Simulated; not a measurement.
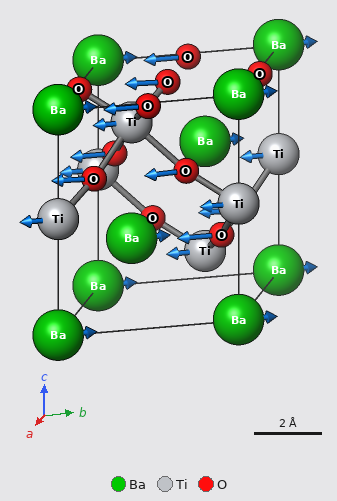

The lowest optical mode of crystalline BaTiO3, space group R3m (No. 160), at the zone centre. The blue arrows give the relative displacements of the atoms. The picture is a ball-and-stick view of the conventional cell (3 times the calculation's cell), seen slightly off an axis. Lengths and directions refer to the drawn axes. Only the shorter bonds are drawn.

The calculation used DFT PBE, scalar-relativistic, plane waves, PAW. Settings: plane-wave cutoff 420 eV; k-point mesh 6 × 6 × 6; occupations fixed; no spin polarisation.

Frequencies are those without the non-analytic (LO–TO) term.

### Is this crystal at a minimum with respect to the drawn distortion?

Yes: this softest mode has a real frequency, and so have all others here. That speaks for this wave vector alone: the rest of the zone isn't judged here. This is the E mode (doubly degenerate; one member of the set is drawn) at 152 cm⁻¹, the lowest optical level, infrared- and Raman-active by symmetry. The O and Ti sublattices move against the Ba sublattice, along b; the kinetic energy is shared as O 41 %, Ba 40 %, Ti 19 %. Its infrared intensity is 15 (D/Å)²/amu for the set.

The PBE phonon run behind this took 10 min (wall time) on one thread of Intel Xeon Platinum 8375C (Ice Lake), with a peak memory of 1.2 GiB. Command: `dft run input.yaml --threads 1 --pin off --max-ram 2560MiB --backend cpu --events-out ev --progress --plain --runs-dir out`. The host was shared, so the time is rough. The program was a development build.
